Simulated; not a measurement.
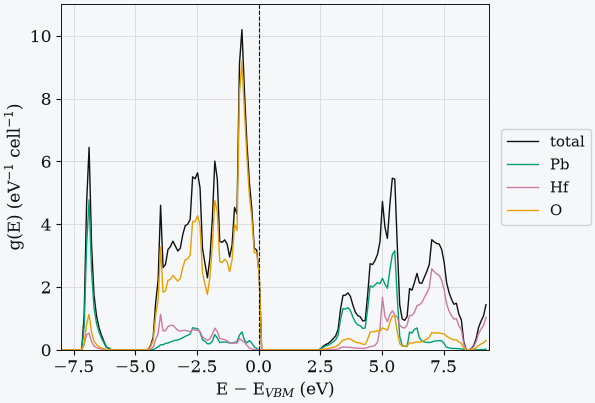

Density of states. Energies are counted from the top of the valence band. The partial curves are projected on Löwdin-orthogonalised atomic shells.

The material is cubic perovskite-type HfPbO3, space group Pm-3m (No. 221), 5 atoms in the cell; cubic a = 4.155 Å.

Level of theory: PBEsol, Hf d U = 3 eV, built-in PAW, no spin polarisation, no spin-orbit coupling, 7×7×7 k mesh in the self-consistent step, 420 eV cutoff, Fermi-Dirac smearing of 0.05 eV.

Q: Metal or insulator, going by the density of states?

A: There is a gap; over the k points computed it is 2.57 eV.

Q: Where is the tallest peak in the window, and which states make it?

A: The tallest peak in the window is at −0.7 eV; by projected weight it is O almost alone.

Q: What is the character of the states on either side of the gap?

A: By projected weight, the top eV of the valence band is O almost alone; the bottom eV of the conduction band is Pb (75 %) and O (20 %).

The density of states comes from the program's own step for it, whose mesh and broadening can differ from those of the self-consistent step. Odd divisions of the mesh miss points on the zone boundary, where band edges often lie, so the gap on the mesh can be too wide. Spin-orbit coupling is left out, which matters for Pb and Hf. The PAW data sets were made with another functional. HfPbO3 is cubic only at high temperature; at room temperature it is distorted.

Time and hardware: the run behind this (5 atoms in its input) took 7.5 s (wall time) on 2 threads of Arm Neoverse V2, with a peak memory of 0.45 GiB. Command: `dft run input.yaml --threads 2 --pin off --max-ram 5632MiB --backend cpu --events-out ev --progress --plain --runs-dir out`. The host was shared with other jobs. The program was a development build.
